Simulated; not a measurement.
SnO$_{2}$

Input

```
crystal:
  lattice:
    - [4.7201335122, 0.0, 0.0]
    - [0.0, 4.7206343096, 0.0]
    - [0.0, 0.0, 3.1145231189]
  atoms:
    - { symbol: Sn, position: [0.5, 0.5, 0.5007371719] }
    - { symbol: Sn, position: [0.0, 0.0, -0.0007371719] }
    - { symbol: O, position: [0.305992035, 0.3061675039, -0.0047039304] }
    - { symbol: O, position: [0.805992035, 0.1938324961, 0.5047039304] }
    - { symbol: O, position: [0.194007965, 0.8061675039, 0.5047039304] }
    - { symbol: O, position: [0.694007965, 0.6938324961, -0.0047039304] }
basis:
  ecutwfc: 520.0
kpoints:
  mp_grid: { grid: [6, 6, 8] }
hamiltonian:
  xc: lda
  pseudopotentials: { kind: paw, paw: { folder: soft_1 } }
scf:
  occupations: { method: gaussian, width: 0.05 }
output:
  forces: true
  stress: true
  eigenvalues: true
  write_density: true
  write_potential: true
  elf: true
  volumetric_format: npy
```

Launched as:

```sh
dft run input.yaml --threads 2 --pin off --max-ram 4096MiB --backend cpu --events-out ev --progress --plain --runs-dir out
```

Below, planes, directions and counts refer to the conventional cell (a = 4.72 Å, b = 4.72 Å, c = 3.11 Å, α = 90.00°, β = 90.00°, γ = 90.00°).

Space group P-42₁m (the run itself found P21212); a point of a scan over the structure, not its minimum; a structure from a database of computed crystals, not necessarily the ambient phase; changed on purpose from its base cell (mode 14 frozen in at -0.015 Å, normal strain along z -0.0233); not relaxed (largest force 0.4 eV/Å); computed pressure about 7 GPa in this cell; PAW files of the earlier set (soft_1).

All numbers below come from DFT LDA, scalar-relativistic, plane waves, PAW.

Q: What can the converged valence pseudo-density and electron localisation function tell about the bonding?

A: Sn–O (2.01 Å): ρ at the midpoint is about 0.71 e/Å³; the ELF peaks at about 0.80 in the valence shell of O, 0.6 Å from its nucleus, and is about 0.30 at the midpoint; no shared electron pair shows on this line.

Q: Metal or insulator at this level of theory?

A: It is gapped, with a Kohn–Sham gap of 1.5 eV on the k-point mesh (the band edges may lie off the mesh, which would make the gap smaller).

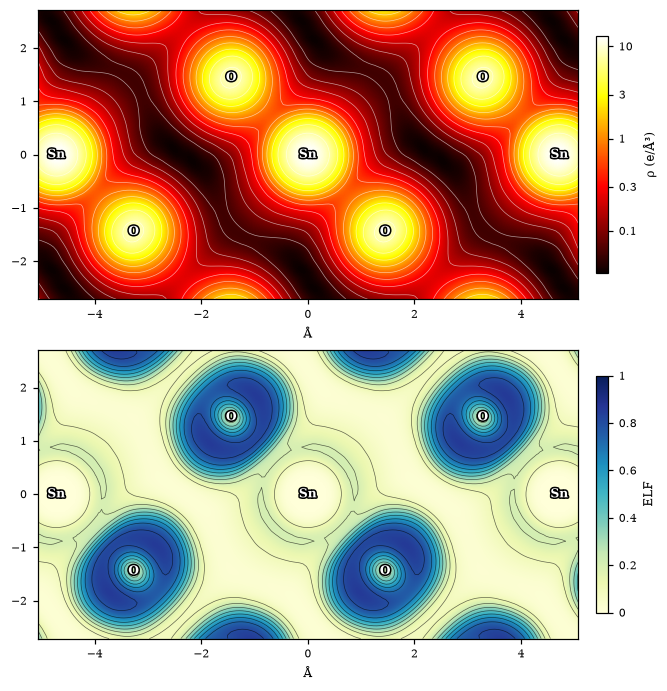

Computed valence pseudo-density and electron localisation function on the (001) plane of the conventional cell, in this order. 

The density is the valence pseudo-density of a PAW calculation; it isn't the true density close to the nuclei.

The LDA single point behind this (6 atoms in its input) took 15 s (wall time) on 2 threads of Intel Xeon Platinum 8375C (Ice Lake), with a peak memory of 0.49 GiB. The host was shared, so the time is rough. The program was a development build.
